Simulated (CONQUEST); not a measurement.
## Run report: HfTe2, density-of-states run

System: HfTe2 (P-3m1, 6 atoms in the cell).
Method: Kohn-Sham DFT of a periodic cell, PW91 with D2, PseudoDojo NC PBE, no spin polarisation (CONQUEST 1.3).

The structure derives from a Materials Project entry.

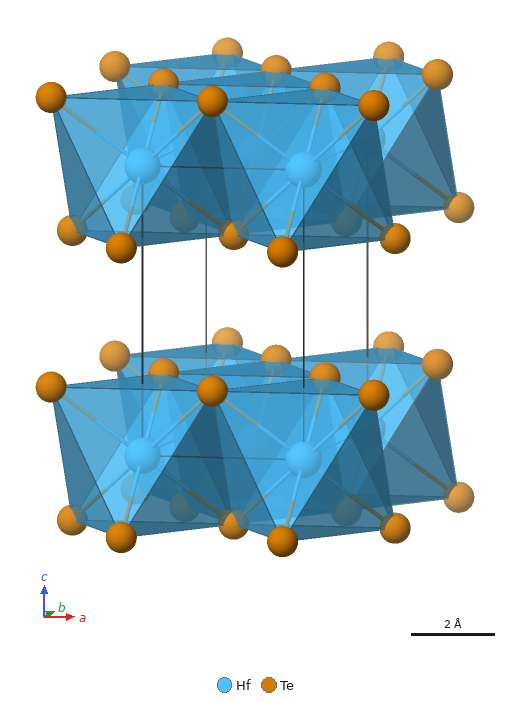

Fig. 1: The input geometry (polyhedral view of the cell of the calculation, seen at an oblique angle; polyhedra are completed across the faces of the cell).

**Input file**
```
IO.Title HfTe2
IO.Coordinates coords.dat
IO.FractionalAtomicCoords T
IO.Iprint 2
IO.Iprint_init 1
General.NumberOfSpecies 2
General.PseudopotentialType hamann
General.FunctionalType -109134
General.DifferentFunctional T
General.DFT_D2 T
AtomMove.TypeOfRun static
AtomMove.FullStress T
Grid.GridCutoff 100
DM.SolutionMethod diagon
Diag.MPMesh T
Diag.GammaCentred T
Diag.MPMeshX 5
Diag.MPMeshY 3
Diag.MPMeshZ 3
Diag.kT 0.00367493
minE.SCTolerance 1e-6
SC.MaxIters 100
IO.AtomChargeOutput T
IO.writeDOS T
IO.write_proj_DOS T
%block ChemicalSpeciesLabel
1 178.490 Hf
2 127.600 Te
%endblock
```

Command:
```bash
Conquest, then PostProcessCQ with the Process lines added to Conquest_input
```

**Log**
```
Simulation cell dimensions:     7.5445 a0 x    13.0675 a0 x    13.2892 a0

      Atomic coordinates (a0)
         Atom         X         Y         Z  Species
            1    0.0000    0.0000    0.0000        1
            2    3.7723    6.5338    0.0000        1
            3    0.0000    4.3558    3.2864        2
            4    3.7723   10.8896    3.2864        2
            5    0.0000    8.7117   10.0028        2
            6    3.7723    2.1779   10.0028        2

         Monkhorst-Pack mesh:   5 x   3 x   3 gamma-centred
        This calculation includes non-local pseudopotentials,
         with a maximum core radius of      8.28664387

    Job title: HfTe2
    Job to be run: static calculation

    Ground state search:
      Support functions represented with PAO basis
      1:1 PAO to SF mapping
      Non-spin-polarised electrons
      Solving for the K matrix using diagonalisation
      Using Fermi-Dirac smearing

    Integration grid size:     36 x   60 x   60

    Integration grid spacing:  0.210 a0 x 0.218 a0 x 0.221 a0

    Number of species:  2
    --------------------------------------------------------
    |   #  mass (au)  Charge (e)  SF Rad (a0)  NSF  Label  |
    --------------------------------------------------------
    |   1    178.490      12.000        8.638   19  Hf     |
    |   2    127.600      16.000        7.309   18  Te     |
    --------------------------------------------------------
          SCF tolerance:                 0.00000100
          SCF iterations:               100

    LibXC version:  6. 2. 2
    Using the GGA functional Perdew & Wang 91
    Using the GGA functional Perdew & Wang 91

           radial cut-off to be used is taken to be max PAO cut-off radius for this species:    8.286644

           greatest ang. mom. for making density from PAOs:  2

           radial cut-off to be used is taken to be max PAO cut-off radius for this species:    6.952265

           greatest ang. mom. for making density from PAOs:  2
    Minimum blocs/proc is     2025. Maximum blocs/proc is     2025
    set_atom_dens: In set_atomic_density, electrons :      88.000000000000
 matrix_size & matrix_size_padH =          110         110

    Screened ion int: energy:    -387.061675796961 Ha

    new_SC_potl: Starting.  Tolerance:  0.10000E-05

    PulayMixSC: Starting Pulay mixing, A_up =  0.500 A_dn =  0.500
    PulayMixSC: Spin non-polarised calculation.
          Harris-Foulkes Energy            :      -532.854343221247291 Ha
          GroundState Energy (E-(1/2)TS)   :      -532.854999245988097 Ha
          Free Energy (E-TS)               :      -532.855655270728903 Ha
          DFT Total Energy                 :      -532.761323623666726 Ha
          Total number of electrons        :        88.000000000001222
    PulayMixSC: Pulay iteration     1 residual:              0.12913E-02
          Harris-Foulkes Energy            :      -532.862226229807902 Ha
          GroundState Energy (E-(1/2)TS)   :      -532.863756867199413 Ha
          Free Energy (E-TS)               :      -532.865287504590924 Ha
          DFT Total Energy                 :      -532.639066162674681 Ha
          Total number of electrons        :        88.000064601003629
    PulayMixSC: Pulay iteration     2 residual:              0.11481E-02
          Harris-Foulkes Energy            :      -532.838483478757212 Ha
          GroundState Energy (E-(1/2)TS)   :      -532.839403459140044 Ha
          Free Energy (E-TS)               :      -532.840323439522763 Ha
          DFT Total Energy                 :      -532.772777988178291 Ha
          Total number of electrons        :        88.000083249120408
    PulayMixSC: Pulay iteration     3 residual:              0.67344E-03
          Harris-Foulkes Energy            :      -532.826114102949305 Ha
          GroundState Energy (E-(1/2)TS)   :      -532.827278981532572 Ha
          Free Energy (E-TS)               :      -532.828443860115954 Ha
          DFT Total Energy                 :      -532.822372376546696 Ha
          Total number of electrons        :        88.000119516794996
    PulayMixSC: Pulay iteration     4 residual:              0.15619E-03
          Harris-Foulkes Energy            :      -532.825455763406239 Ha
          GroundState Energy (E-(1/2)TS)   :      -532.826604044002011 Ha
          Free Energy (E-TS)               :      -532.827752324597668 Ha
          DFT Total Energy                 :      -532.825441255194050 Ha
          Total number of electrons        :        88.000129640783953
    PulayMixSC: Pulay iteration     5 residual:              0.23030E-04
          Harris-Foulkes Energy            :      -532.825447774693657 Ha
          GroundState Energy (E-(1/2)TS)   :      -532.826596712604101 Ha
          Free Energy (E-TS)               :      -532.827745650514430 Ha
          DFT Total Energy                 :      -532.825447405754403 Ha
          Total number of electrons        :        88.000127560911281
    PulayMixSC: Pulay iteration     6 residual:              0.33705E-05
          Harris-Foulkes Energy            :      -532.825447281863944 Ha
          GroundState Energy (E-(1/2)TS)   :      -532.826596385752509 Ha
          Free Energy (E-TS)               :      -532.827745489640961 Ha
          DFT Total Energy                 :      -532.825447252844242 Ha
          Total number of electrons        :        88.000127586895090
    PulayMixSC: Pulay iteration     7 residual:              0.10742E-05
          Harris-Foulkes Energy            :      -532.825447644332598 Ha
          GroundState Energy (E-(1/2)TS)   :      -532.826596702718689 Ha
          Free Energy (E-TS)               :      -532.827745761104666 Ha
          DFT Total Energy                 :      -532.825447630134931 Ha
          Total number of electrons        :        88.000127438342844
    PulayMixSC: Pulay iteration     8 residual:              0.32123E-06
    PulayMixSC: Reached SCF tolerance of  0.32123E-06 after      8 iterations
      | Number of electrons      =        88.000127
      |* band energy as 2Tr[K.H] =       -98.052792278343318 Ha
      |  screened ion-ion energy =      -387.061675796960628 Ha
      |  Ha correction           =         1.078683096668732 Ha
      |  XC correction           =       -48.789652991618006 Ha
      | GS Energy as E-(1/2)TS   =      -532.826596702718689 Ha
      | Free Energy as E-TS      =      -532.827745761104666 Ha
      |* Harris-Foulkes energy   =      -532.825447644332598 Ha
      |* DFT total energy        =      -532.825447630134931 Ha
      |  estimated accuracy      =        -0.000000014197667 Ha
    get_E_and_F: Change in energy during last step of electronic optimisation: -0.36247E-06

    BIBLIOGRAPHY: Please consider citing the following references in the conquest.bib file

    CONQUEST:         Bowler2002pt, Miyazaki2004, Nakata2020
    Basis:            Bowler2019
    DM:               Bowler:2006xr
    Pseudopotentials: Hamann2013, Bowler2019
    XC references from LibXC:
      J. P. Perdew. In P. Ziesche and H. Eschrig, editors, Proceedings of the 75. WE-Heraeus-Seminar and 21st Annual Internati
      J. P. Perdew, J. A. Chevary, S. H. Vosko, K. A. Jackson, M. R. Pederson, D. J. Singh, and C. Fiolhais.,  Phys. Rev. B 46
      J. P. Perdew. In P. Ziesche and H. Eschrig, editors, Proceedings of the 75. WE-Heraeus-Seminar and 21st Annual Internati
      J. P. Perdew, J. A. Chevary, S. H. Vosko, K. A. Jackson, M. R. Pederson, D. J. Singh, and C. Fiolhais.,  Phys. Rev. B 46

    Warnings written to file Conquest_warnings; please check
```

**File coords.dat**
```
    7.5445428672     0.0000000000     0.0000000000
    0.0000000000    13.0675315670     0.0000000000
    0.0000000000     0.0000000000    13.2892395309
6
  0.0000000000   0.0000000000   0.0000000000 1 T T T
  0.5000000000   0.5000000000   0.0000000000 1 T T T
  0.0000000000   0.3333333330   0.2473006500 2 T T T
  0.5000000000   0.8333333330   0.2473006500 2 T T T
  0.0000000000   0.6666666670   0.7526993500 2 T T T
  0.5000000000   0.1666666670   0.7526993500 2 T T T
```

**File PostProcessCQ.log**
```
CONQUEST charge density conversion and STM image simulation

D. R. Bowler (UCL) and A. Nakata (NIMS)

  Creating projected density of states (pDOS); also generating DOS

  Calculating density of states (DOS)
    Reading k-points from eigenvalues file, not setting from input file
    Fermi level:     -0.17508 Ha   (=    -4.764 eV)
  Reading bands between   -0.100E+13Ha and    0.100E+13Ha
  Bands     1 to   110 were written out by CONQUEST
  DOS lower limit set by user:     -0.77510 Ha
  DOS upper limit set by user:      0.22490 Ha
  Sigma set by user:     0.003000 Ha
  Dividing DOS into   301 bins of width     0.003413 Ha
 iDOS_low is    27.999999971999909
  DOS between      -0.787 Ha and Ef integrates to       32.000 electrons
  DOS between      -0.787 Ha and       0.237 Ha integrates to       78.448 electrons

  Calculating projected density of states (DOS)
    Resolving in l
    Producing pDOS for all atoms in cell
  Opening block file: hilbert_make_blk.dat
  Original run on        1 processors
  Results of integrating pDOS between      -0.787 and       0.237 Ha (electrons per atom).
       Atom       Total        l=0        l=1        l=2
          1       3.689      0.577      0.703      2.408
          2       3.689      0.577      0.703      2.408
          3       6.156      1.876      4.137      0.142
          4       6.156      1.876      4.137      0.142
          5       6.156      1.876      4.137      0.142
          6       6.156      1.876      4.137      0.142
  Integrated pDOS:      32.000 electrons
```

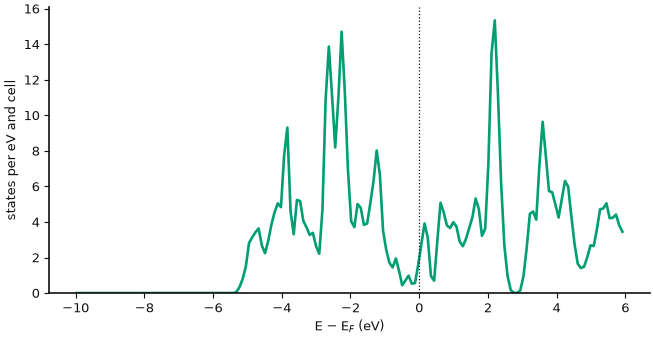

Fig. 2: Density of states from the levels on the mesh of the run, whose fine structure reflects that mesh, with energies from the Fermi level of the run. At the top of the window the curve may fall because the computed bands end.

**Key numbers**

| quantity | value |
| --- | --- |
| outcome | converged |
| space group (tolerance 0.01 Å) | P-3m1 (164) |
| electrons treated | 88 |
| free energy | −14498.9816 eV |
| Fermi energy of the self-consistent step | −4.764 eV |
| gap on the k-point mesh | none (metallic) |
| hardware | 1 thread of Intel Xeon (Sapphire Rapids), 16 GiB of memory available, shared host |
| wall time | 31 s |
| peak memory | 0.71 GiB |

Further notes kept with the run: read_and_write: Functional in input file differs to pseudopotential but proceeding: -109134 101. Points of doubt noted for this run: potential of other functional. Spin–orbit coupling is left out, which matters for Hf.
